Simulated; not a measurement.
# TiC (Fm-3m): settings compared

Aim: see how the results for TiC move with the level of theory and the settings. Levels: HSE06 form with a typed share of exact exchange, HSE06. Tasks: single point.

Everything below comes from runs of the program. Logs are shortened: lines on timing, memory, paths and dates and some standing lists are left out, and cuts for length are marked.

### 1 The structure

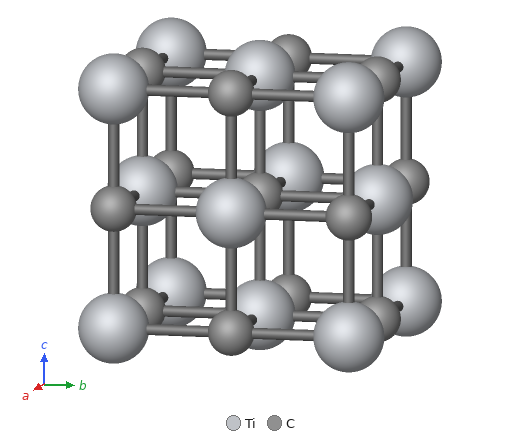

The structure, seen slightly off an axis (titanium light grey, carbon grey).

The cell is a database's computed one.

### 2 Single point, HSE06 form with a typed share of exact exchange

input.yaml reads:

```yaml
crystal:
  lattice:
    - [0.0, 2.1657188437, 2.1657188437]
    - [2.1657188437, 0.0, 2.1657188437]
    - [2.1657188437, 2.1657188437, 0.0]
  atoms:
    - { symbol: Ti, position: [0.0, 0.0, 0.0] }
    - { symbol: C, position: [0.5, 0.5, 0.5] }
hamiltonian:
  xc:
    exchange: pbe
    correlation: pbe
    exx: { coeff: 0.15, omega: 0.2078699 }
  pseudopotentials: { kind: paw }
kpoints:
  mp_grid: { grid: [6, 6, 6] }
scf:
  occupations: { method: fermi_dirac, width: 0.05 }
output:
  forces: true
  stress: true
  eigenvalues: true
```

Potentials or basis: built-in PAW.

The run is started by

```
dft run input.yaml --threads 2 --pin off --max-ram 5632MiB --backend cpu --events-out ev --progress --plain --runs-dir out
```

The program printed:

```text
Warning: output.stress: scf.convergence.dr2_threshold = 1e-7 eV (the SCF's general default) is looser than the 2e-10 eV advised for a printed stress (1e-10 eV for each atom of the cell: 2). What an SCF threshold leaves in a stress goes as its square root, and in the free energy as the threshold itself, and one threshold admits the most on a small cell: of the crystals measured, under no hybrid functional and no lock of the moments, on runs that ended without the residual-converged pass, on stresses that held no estimate of that error, the worst erred by over 100 MPa in a component at 1e-7 eV an atom and by under 5 at 1e-10. Set scf.convergence.dr2_threshold to 2e-10 eV or tighter. The threshold is an SCF's pass mark: one that does not reach it within its budget of iterations ends unconverged, or closes short of it on a stop that the run arms, and scf.convergence.dr2_threshold's page says what that costs each kind of run
Warning: output.stress: scf.exx.energy_threshold = 1e-6 eV is looser than the 2e-8 eV advised for a stress under a hybrid functional (1e-8 eV for each atom of the cell: 2). Every SCF of the exchange loop can meet its threshold on dr2 while the loop round them stops early: no threshold on dr2 bounds what that leaves in the stress. Set scf.exx.energy_threshold to 2e-8 eV or tighter. The threshold is the loop's pass mark: a loop that does not reach it within its budget of cycles ends unconverged, and scf.exx.energy_threshold's page has the law
Warning: RAYON_NUM_THREADS=2 ignored (pool sized by the plan → 2); use --threads N
Engine: dft, aarch64-unknown-linux-gnu
Pseudopotentials: kind: paw
Pseudopotential: Ti, paw, valence charge 12, recommended cutoff 420 eV (normal), Ti.paw
Pseudopotential: C, paw, valence charge 4, recommended cutoff 420 eV (normal), C.paw
Functional definition: unnamed
  parameter a_1 = 0.15
  parameter omega_1 = 0.2078699/angstrom
  exchange = pbe_x + (-a_1)*pbe_x_sr(omega_1) + a_1*exact_x_sr(omega_1)
  correlation = pbe_c
Crystal: 2 atoms, lattice volume = 20.316 Å³
Basis set: ecut = 420 eV, 411 PW (Γ), exchange–correlation on 48×48×48 points (8 copies of the dense FFT grid, shifted against one another)
Bands: 12, of which v1, the nominal top of the filled ones, is band 8 counted from 1 (7 counted from 0)
Symmetry: 48 space group operations
Space group: Fm-3m (ITA 225), of the structure as read, at distance tolerance 2.7e-5 Å
k-points: 16 of 216
Non-local potential: Ti, projectors of the file, l = 0: 3, l = 1: 2, l = 2: 3, l = 3: 1
Non-local potential: C, projectors of the file, l = 0: 2, l = 1: 2, l = 2: 1
PAW form: soft (Blöchl's): semilocal exchange-correlation on the pseudo side does not see the compensation charge
PAW frozen core: Ti, regenerated for the run's functional, and the local potential with it (the file was generated under x = pbe(κ = 0.804, μ = 0.2195149727645171), c = pbe(β = 0.06672455060314922))
PAW frozen core: C, regenerated for the run's functional, and the local potential with it (the file was generated under x = pbe(κ = 0.804, μ = 0.2195149727645171), c = pbe(β = 0.06672455060314922))
PAW one-centre angular grid: Ti, 590 points (default); XC on 64 Gauss nodes
PAW one-centre angular grid: C, 110 points (default); XC on 64 Gauss nodes
Initial density: superposition of atomic densities (neutral atoms: chi_scale 0, normalization atom), corrected by the library's trained network
Initial wavefunctions: pseudopotential atomic-orbital guess
Functional: x = pbe(κ = 0.804, μ = 0.2195149727645171), c = pbe(β = 0.06672455060314922), warm-up for x = pbe(κ = 0.804, μ = 0.2195149727645171) + 0.15 (exact − pbe) at short range (hse, ω = 0.2078699 Å⁻¹), c = pbe(β = 0.06672455060314922)
SCF iter   1: F=—  HF=-2752.262896 eV  |F-HF|=—  |Δ(HF+E_count)|=         —  Δρ=3.39e-3  dr2=1.45e-3  ethr=1.77e-3  ⟨swp⟩=4.6  Hψ=722  notcnv=0
preconditioner: auto → none  [insulator: Δε(μ)=0.182 eV  Ē_g=7.868 eV  σ=0.050 eV  W_gap=0.72  n_scr=8 (ndim 8)  ℏωp=23.3 eV  f_vac=0.000  D(μ)=0.52/eV (n_scr^D=0)]
SCF iter   2: F=—  HF=-2752.263069 eV  |F-HF|=—  |Δ(HF+E_count)|=   1.73e-4  Δρ=1.68e-3  dr2=3.24e-4  ethr=9.08e-6  ⟨swp⟩=3.1  Hψ=412  notcnv=0
iter 3 solved again at ethr=2.31e-8 eV; its pass at ethr=2.03e-6 eV (dr2=3.69e-6 eV) is discarded
SCF iter   3: F=—  HF=-2752.263087 eV  |F-HF|=—  |Δ(HF+E_count)|=   1.82e-5  Δρ=1.47e-4  dr2=5.41e-6  ethr=2.31e-8  ⟨swp⟩=3.9  Hψ=777  notcnv=0
eigensolver tolerance schedule calibrated: the retry pair's looser diagonalisation under-reported the residual by θ = 0.32 (0.16/decade); ethr = c·dr2/N_el runs at the constant in force after the calibration composes with the one it found (an armed cap, an earlier calibration), c = 3.8e-2
SCF iter   4: F=—  HF=-2752.263086 eV  |F-HF|=—  |Δ(HF+E_count)|=   7.95e-7  Δρ=4.94e-5  dr2=5.30e-7  ethr=1.27e-8  ⟨swp⟩=3.1  Hψ=372  notcnv=0
SCF iter   5: F=—  HF=-2752.263086 eV  |F-HF|=—  |Δ(HF+E_count)|=   1.66e-9  Δρ=1.80e-5  dr2=7.18e-8  ethr=1.25e-9  ⟨swp⟩=4.4  Hψ=408  notcnv=0
SCF iter   6: F=—  HF=-2752.263086 eV  |F-HF|=—  |Δ(HF+E_count)|=   1.20e-8  Δρ=3.28e-6  dr2=2.38e-9  ethr=1.69e-10  ⟨swp⟩=3.6  Hψ=360  notcnv=0
SCF iter   7: F=-2752.263086 eV  HF=-2752.263086 eV  |F-HF|=8.46e-11  |Δ(HF+E_count)|=  2.04e-10  Δρ=6.51e-7  dr2=9.72e-11  ethr=5.59e-12  ⟨swp⟩=4.5  Hψ=438  notcnv=0
SCF 1 converged in 7 iterations: F = -2752.263086 eV  dr2 = 9.72e-11
Initial density: handed on by an earlier stage of this run
Initial wavefunctions: those handed on with the density
Functional: x = pbe(κ = 0.804, μ = 0.2195149727645171) + 0.15 (exact − pbe) at short range (hse, ω = 0.2078699 Å⁻¹), c = pbe(β = 0.06672455060314922)
Exchange kernel: α = 0.1500, screened, ω = 0.2079 Å⁻¹, Wigner–Seitz truncation, v(0) = 1040.3201 eV·Å³, q-mesh 6×6×6, nearest image of the exchange supercell L = 18.38 Å, pair-density grid 12×12×12, without the augmentation charges, whose exchange is taken in its separable form by FFT convolution over the k-point mesh (sized by the pseudopotential files, 18×18×18 at the most), smooth part of the exact exchange by density-matrix convolution
Frozen-core exchange: fock
iter 1 solved again at ethr=2.19e-4 eV; its pass at ethr=1.00e-1 eV (dr2=9.34e-2 eV) is discarded
SCF iter   1: F=—  HF=-2752.046272 eV  |F-HF|=—  |Δ(HF+E_count)|=         —  Δρ=2.20e-2  dr2=1.34e-1  ethr=2.19e-4  ⟨swp⟩=4.2  Hψ=946  notcnv=0
preconditioner: auto → none  [insulator: Δε(μ)=0.585 eV  Ē_g=9.094 eV  σ=0.050 eV  W_gap=0.64  n_scr=8 (ndim 8)  ℏωp=23.3 eV  f_vac=0.000  D(μ)=0.74/eV (n_scr^D=8)]
SCF iter   2: F=—  HF=-2752.046164 eV  |F-HF|=—  |Δ(HF+E_count)|=   1.08e-4  Δρ=2.45e-2  dr2=1.57e-1  ethr=2.19e-4  ⟨swp⟩=4.6  Hψ=666  notcnv=0
SCF iter   3: F=—  HF=-2752.015884 eV  |F-HF|=—  |Δ(HF+E_count)|=   3.03e-2  Δρ=2.85e-3  dr2=1.38e-3  ethr=2.19e-4  ⟨swp⟩=4.0  Hψ=540  notcnv=0
SCF iter   4: F=—  HF=-2752.019049 eV  |F-HF|=—  |Δ(HF+E_count)|=   3.17e-3  Δρ=1.46e-3  dr2=5.23e-4  ethr=2.22e-6  ⟨swp⟩=3.6  Hψ=444  notcnv=0
SCF iter   5: F=—  HF=-2752.018944 eV  |F-HF|=—  |Δ(HF+E_count)|=   1.06e-4  Δρ=3.90e-4  dr2=1.78e-5  ethr=1.17e-6  ⟨swp⟩=3.8  Hψ=375  notcnv=0
SCF iter   6: F=—  HF=-2752.018992 eV  |F-HF|=—  |Δ(HF+E_count)|=   4.88e-5  Δρ=1.87e-4  dr2=9.23e-6  ethr=2.21e-8  ⟨swp⟩=3.6  Hψ=544  notcnv=0
SCF iter   7: F=-2752.018991 eV  HF=-2752.018991 eV  |F-HF|=1.76e-8  |Δ(HF+E_count)|=   1.70e-6  Δρ=1.65e-5  dr2=8.30e-7  ethr=1.98e-8  ⟨swp⟩=3.4  Hψ=388  notcnv=0
SCF 2 stopped early in 7 iterations: F = -2752.018991 eV  dr2 = 8.30e-7
hybrid outer 1: dexx = +3.760e-3 eV, tail = 5.70e-6 eV
Exchange kernel: α = 0.1500, screened, ω = 0.2079 Å⁻¹, Wigner–Seitz truncation, v(0) = 1040.3201 eV·Å³, q-mesh 6×6×6, nearest image of the exchange supercell L = 18.38 Å, pair-density grid 12×12×12, without the augmentation charges, whose exchange is taken in its separable form by FFT convolution over the k-point mesh (sized by the pseudopotential files, 18×18×18 at the most), smooth part of the exact exchange by density-matrix convolution
Frozen-core exchange: fock
SCF iter   1: F=—  HF=-2752.018882 eV  |F-HF|=—  |Δ(HF+E_count)|=         —  Δρ=3.17e-5  dr2=1.00e-7  ethr=1.78e-7  ⟨swp⟩=4.2  Hψ=502  notcnv=0
preconditioner: auto → none  [insulator: Δε(μ)=0.404 eV  Ē_g=8.881 eV  σ=0.050 eV  W_gap=0.52  n_scr=8 (ndim 8)  ℏωp=23.3 eV  f_vac=0.000  D(μ)=0.71/eV (n_scr^D=0)]
SCF iter   2: F=—  HF=-2752.018883 eV  |F-HF|=—  |Δ(HF+E_count)|=   1.00e-7  Δρ=1.43e-5  dr2=3.51e-8  ethr=1.98e-10  ⟨swp⟩=4.4  Hψ=561  notcnv=0
SCF iter   3: F=-2752.018883 eV  HF=-2752.018883 eV  |F-HF|=1.16e-9  |Δ(HF+E_count)|=   1.61e-9  Δρ=5.40e-6  dr2=1.82e-9  ethr=7.18e-11  ⟨swp⟩=3.6  Hψ=376  notcnv=0
SCF 3 converged in 3 iterations: F = -2752.018883 eV  dr2 = 1.82e-9
  Residual-converged pass: ⟨swp⟩=2.7  Hψ=334  notcnv=0  max |occ|·‖R‖ = 2.4e-6 eV (tolerance 2.4e-6 eV)  dr2=1.81e-9  dr2_onsite=7.22e-10  max |Δocc| = 1.9e-11
hybrid outer 2: dexx = +9.417e-8 eV, tail = 5.78e-9 eV, Δε = 7.60e-4 eV (about 2.56e-5 eV left of the loop's levels)
hybrid SCF converged: 2 outer / 10 inner (+7 warm-up), last move |dexx| = 9.42e-8 eV, tail = 5.78e-9 eV
Stability not checked: this state was not tested for a lower state beside it, because the functional holds exact exchange (a hybrid, or Hartree-Fock), whose exchange loop this test does not read (fock_operator; see scf.lower_state_search)
Free energy (F): -2752.018883 eV
Frozen-core exchange: fock
Harris-Foulkes:  -2752.018883 eV  (|F-HF|=1.16e-9)
Internal energy: -2752.013689 eV  (E = F + TS)
E sigma→0 (E₀):  -2752.016286 eV
Entropy (-TS):   -0.005194 eV (-2.597 meV/atom)
Fermi energy:    14.524753 eV
--- Per-component energies (eV) ---
  E_band       = -132.664468
  E_kinetic    = 362.089564
  E_local      = -769.810079  (includes V_loc(G=0)·N_el)
  E_nonlocal   = 29.838761
  E_hartree    = 311.134888
  E_xc         = -130.663707
  E_vxc        = -162.295814  (∫ρ·V_xc dr)
  E_exx        = -29.094814  (= α·E_x^exact, valence–valence)
  E_paw        = -1132.130185  (= ΣΔE_a)
  E_vpaw       = -156.566890  (= ΣTr[D̂ρ^β])
  E_aug_tail   = 0.000149  (compensation charges beyond the density's cutoff)
  E_ewald      = -1393.263931
  E_core_change = -0.114335  (= ΣΔE_core)
  E_smearing   = -0.005194  (= −TS)
  E_closure    = 0.000000  (closes the sum)
  Σ components = -2752.018883   (vs F -2752.018883, Δ=0.00e0)
--- Forces (eV/Å), atoms counted from 1 ---
  atom   1  Ti    -0.00000000     0.00000000    -0.00000000
  atom   2  C      0.00000000     0.00000000    -0.00000000
  max |Σ_I F_I| component: 3.75e-30 eV/Å
--- Stress (GPa, compression-positive) ---
       -2.819112      -0.000000       0.000000
       -0.000000      -2.819112      -0.000000
        0.000000       0.000000      -2.819112
  P = ⅓ Tr σ = -2.8191 GPa (-28.191 kbar)
--- Band table (eV; the first three rows and the last of 16) ---
  k-point 0: bands = ["-44.7915", "-19.8383", "-19.8383", "-19.8383", "1.1632", "15.7078", "15.7078", "15.7078", "16.4570", "16.4570", "16.4570", "16.5767"]
  k-point 1: bands = ["-44.7725", "-19.9739", "-19.8502", "-19.8502", "1.8133", "13.2530", "13.7521", "13.7521", "16.3348", "16.3348", "17.5182", "19.5933"]
  k-point 2: bands = ["-44.7341", "-20.2381", "-19.8740", "-19.8740", "3.4794", "10.0999", "11.9963", "11.9963", "17.4900", "17.4900", "18.5028", "22.3627"]
  k-point 15: bands = ["-44.6890", "-20.2340", "-20.0893", "-20.0208", "4.0574", "10.8542", "11.6348", "12.1885", "16.8040", "18.6171", "18.8433", "19.5982"]
```

Wall time 7.5 s (2 threads of Arm Neoverse V2, shared host); peak memory 0.7 GiB.

What came out:

* Free energy: -2752.0189 eV
* Pressure: -2.8 GPa
* Band gap on the k mesh: none (metal or under the smearing width)

Levels at points of the mesh, in eV from the Fermi level:
```
             k point  band 6  band 7  band 8  band 9  band 10  band 11
  (0.00, 0.00, 0.00)    1.18    1.18    1.18    1.93     1.93     1.93
 (0.00, 0.00, -0.50)   -6.30   -3.14   -3.14    3.66     3.66     4.91
(0.00, -0.50, -0.50)   -3.79   -1.44    0.00    0.00     3.16     4.31
```

Caveat: the k mesh is coarse (spacing up to 0.42 Å⁻¹), so the values aren't converged, least of all with exact exchange; the thresholds are loose for stress.

(Continued in part 2 of 2.)
